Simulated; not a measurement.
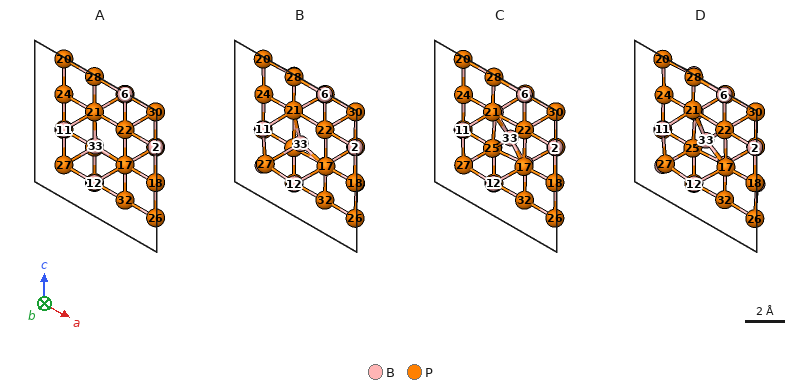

4 geometries from one relaxation of a defect cell of composition B17P16, in shuffled order. Style: ball-and-stick. Shown: the cell of the calculation (origin shifted), along the b axis.

Case: B interstitial, charge +0, atoms relaxed.

Method: DFT PBE, scalar-relativistic, plane waves, PAW. (plane-wave cutoff 420 eV; k-point mesh 2 × 2 × 2; occupations gaussian; smearing width 0.02 eV; mesh shifted by (0.5, 0.5, 0.5); collinear spin; atoms relaxed in a fixed cell; force threshold 0.02 eV/Å; at most 60 steps)

**Put them in the order of the run, from the start to the converged end.**

A, B, D, C. They are steps 0, 3, 5, 10, at +1.550 eV per cell of the calculation, +0.918 eV per cell of the calculation, +0.437 eV per cell of the calculation relative to the last. The atom that moves furthest is a B atom (0.94 Å along [1 1 1]). By element the largest moves are B 0.94 Å, P 0.12 Å. The cell stays as it was. Among the contacts that change: B–P 2.058 → 3.008 Å, B–B 2.322 → 3.062 Å, B–B 2.227 → 1.843 Å, B–P 1.969 → 2.031 Å. Near contacts open: B–P (2.06 → 3.01 Å). Bond angles that change, for instance: B–P–B 177.6° → 143.8°, B–P–B 177.5° → 143.7°, B–P–B 73.1° → 103.1°. Over 9 accepted moves (10 points after the start) the energy falls by 1.550 eV per cell of the calculation. Largest force component: 1.1 eV/Å at the start, 0.0057 eV/Å at the end. The line search rejected the trial step at point 7 of the run, counted from 0.

Limits of the set-up: the periodic images lie only 7.9 Å apart, so the values are limited by the cell's size.

Run time: a run of the PBE relaxation behind this (33 atoms in its input) took 3.5 min on 4 threads of Arm Neoverse V1, with a peak memory of 1.1 GiB. Command: `dft run input.yaml --threads 4 --pin off --max-ram 8192MiB --backend cpu --events-out ev --progress --plain --runs-dir out`. The host was shared, and the program was a development build.
